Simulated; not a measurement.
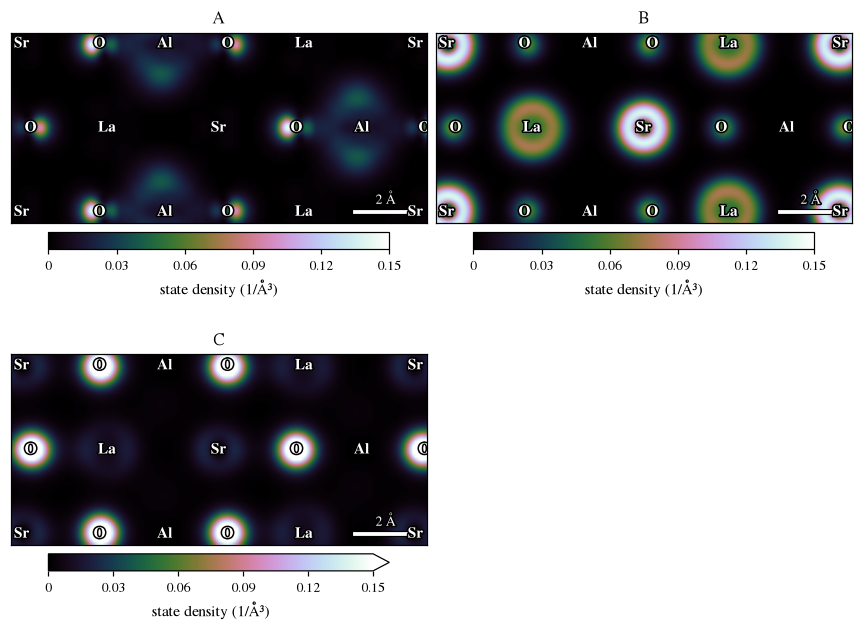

SrLaAlO₄: densities of the states in three energy windows, on the (110) plane of the conventional cell.

Space group I4mm. The cell comes from a database of computed structures, not from a measurement.

Theory: DFT PBE, scalar-relativistic, plane waves, PAW.

The plotted fields are those of the smooth pseudo-waves, so they aren't physical inside the PAW spheres.

```
Sr La Al O
1.0
     3.80172    0.00000    0.00000
     0.00000    3.80172    0.00000
     0.00000    0.00000   12.57253
Sr La Al O
2 2 2 8
Direct
  0.50000 0.50000 0.14218
  0.00000 0.00000 0.64218
  0.00000 0.00000 0.35809
  0.50000 0.50000 0.85809
  0.00000 0.00000 0.00438
  0.50000 0.50000 0.50438
  0.50000 0.50000 0.33940
  0.00000 0.00000 0.83940
  0.00000 0.00000 0.16428
  0.50000 0.50000 0.66428
  0.00000 0.50000 0.49584
  0.50000 0.00000 0.99584
  0.50000 0.00000 0.49584
  0.00000 0.50000 0.99584
```

Match the panels to the energy ranges (zero at the valence-band maximum): −18.2 to −15.5 eV, −14.6 to −12.8 eV and −6.5 to −4.3 eV.

Panel A: −6.5 to −4.3 eV, the lower third of the upper valence band, mainly O 2p (70 %) and Al 3s (15 %).
Panel B: −14.6 to −12.8 eV, a separate group of bands (semicore or deep states), mainly Sr 4p (45 %), La 5p (40 %) and O 2s (10 %).
Panel C: −18.2 to −15.5 eV, a separate group of bands (semicore or deep states), mainly O 2s (65 %), Al 3p (10 %) and La 5p (10 %).
The characters are Löwdin shares on a minimal set of atomic orbitals.

Run time: 19 s on 2 threads of Arm Neoverse N1, on a shared host, peak memory 0.43 GiB.
